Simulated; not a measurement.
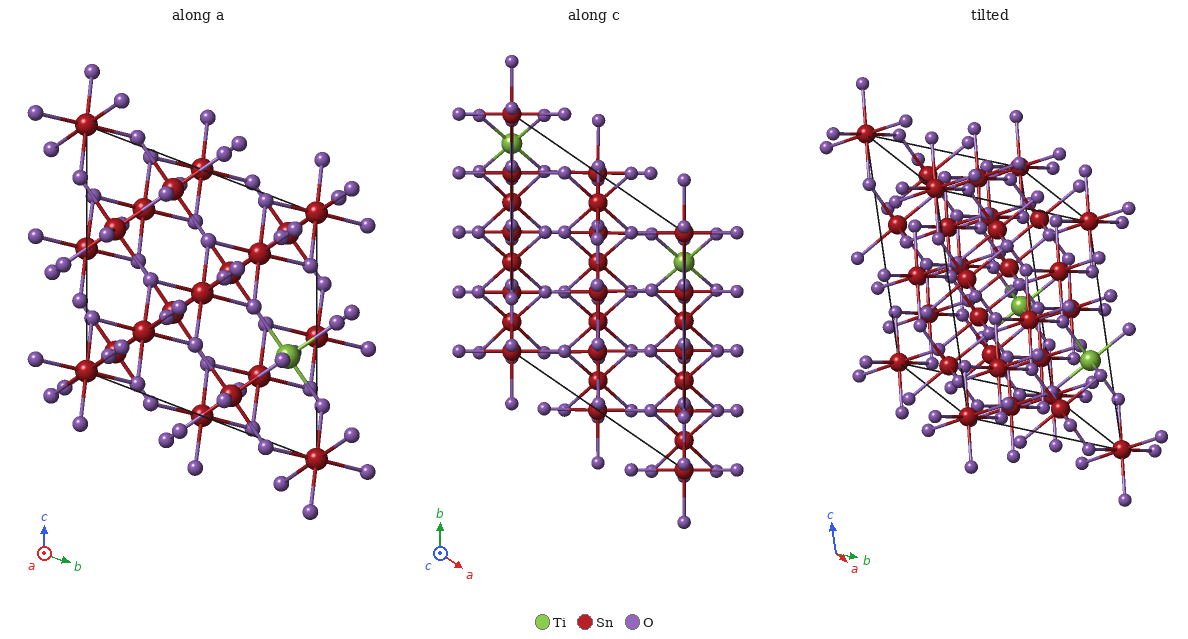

The figure gives a ball-and-stick picture of the atoms, viewed along the a axis, along the c axis and slightly off an axis. The box is the simulation cell; atoms on or close to its faces, edges and corners are drawn wherever they repeat. Some neighbours outside the box are added.

Explain the picture.

It has the composition TiSn₁₅O₃₂. Space group Fmmm (No. 69), lattice face-centred orthorhombic. It has 48 atoms to the cell (1 Ti, 15 Sn, 32 O). The neighbours of Ti are six O in a distorted octahedral arrangement. The Sn atoms are each bonded to six O in a distorted octahedral arrangement. Not all metal-metal contacts are counted. Coordination numbers (contacts within bonding distance): O 3. Not all metal-metal contacts are counted. The bonds build a three-dimensional framework.

The cell started as a structure listed in the Materials Project, repeated into a supercell with a point defect put in. The atoms were relaxed in a fixed cell with DFT PBE, scalar-relativistic, plane waves, PAW.

Cost: the PBE relaxation behind this (48 atoms in its input) needed 1.9 min on 4 threads of Intel Xeon 6975P-C (Granite Rapids), with a peak memory of 3 GiB. The command was `dft run input.yaml --threads 4 --pin off --max-ram 6144MiB --backend cpu --events-out ev --progress --plain --runs-dir out`. The host was shared, and the program was a development build.
